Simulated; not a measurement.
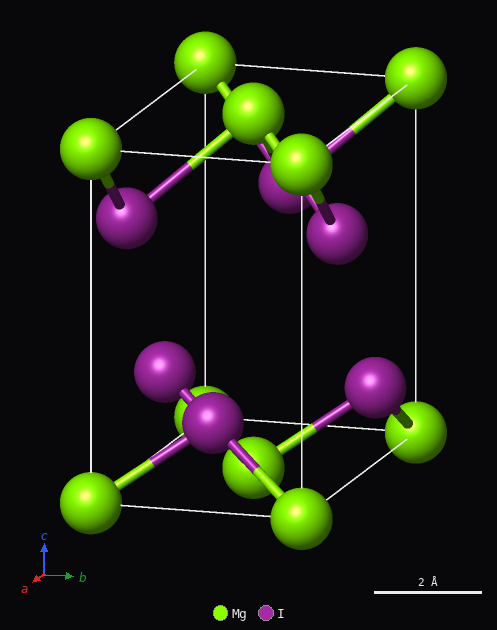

View slightly off an axis, drawn as a ball-and-stick model. The parallelepiped is the conventional unit cell.

Edges and angles: a = 7.194 Å, b = 4.154 Å, c = 6.862 Å, α = 90.00°, β = 90.00°, γ = 90.00°.

The composition is MgI$_{2}$.

**Lattice type?**

Base-centred monoclinic.

**What is the Hermann-Mauguin symbol of the space group?**

Cm (No. 8), with Mg on 2a, I on 2a and I on 2a.

**How many neighbours does I have, and of what kind?**

Each I has three Mg in a trigonal pyramidal arrangement at about 2.7 to 3.1 Å.

**How do the bonded atoms link up through the crystal?**

The contacts within bonding distance build MgI2 layers parallel to (001).

Origin of the cell: a measured structure from the Crystallography Open Database. The cell was then strained or its atoms displaced on purpose. A calculation with the program used it as input.

At this level of theory the run's own cell isn't at rest (forces up to 1.2 eV/Å), so its distances can differ from those at equilibrium, the more so the softer the solid.

Cost: the PBE single point behind this (3 atoms in its input) needed 13 s of wall time on one thread of Arm Neoverse V2, with a peak memory of 0.39 GiB. The host was shared, so the time is rough. The program was a development build.
